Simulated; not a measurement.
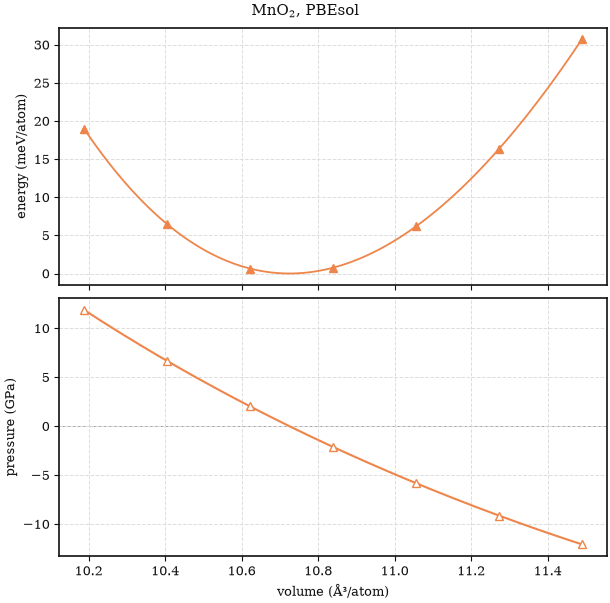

The plot gives the computed energy and pressure against volume for MnO₂, space group P-3m1 (No. 164).

Cell as given: a = 2.857 Å, b = 2.857 Å, c = 4.601 Å, α = 90.00°, β = 90.00°, γ = 120.00°; 3 atoms.

Computed with an electronic-structure code: all-electron LAPW DFT, collinear spins; energies at scaled volumes of the given cell, shape and fractions fixed, counted from the fit's minimum, third-order Birch-Murnaghan fit. Level: PBEsol, collinear spin.

- k mesh: 11×11×6
- occupations: Fermi–Dirac
- smearing width: 0.05 eV
- potentials: all electron LAPW, scalar relativistic
- program settings: basis error eV/atom 0.002

Give the values behind the plot as a table.

| volume (Å³/atom) | energy (meV/atom) | pressure (GPa) |
| --- | --- | --- |
| 10.19 | 18.92 | 11.86 |
| 10.41 | 6.46 | 6.66 |
| 10.62 | 0.64 | 2.02 |
| 10.84 | 0.76 | −2.12 |
| 11.06 | 6.19 | −5.82 |
| 11.27 | 16.35 | −9.13 |
| 11.49 | 30.73 | −12.07 |

Note: the atomic fractions, and in a volume scan the shape, are frozen while scaling, which makes layered, chain and framework solids too stiff.

The PBEsol equation of state behind this (3 atoms in its input) took 5 min of wall time on 4 threads of Intel Xeon at 2.5 GHz (Skylake/Cascade Lake). The host was shared with other jobs. The program was a development build.
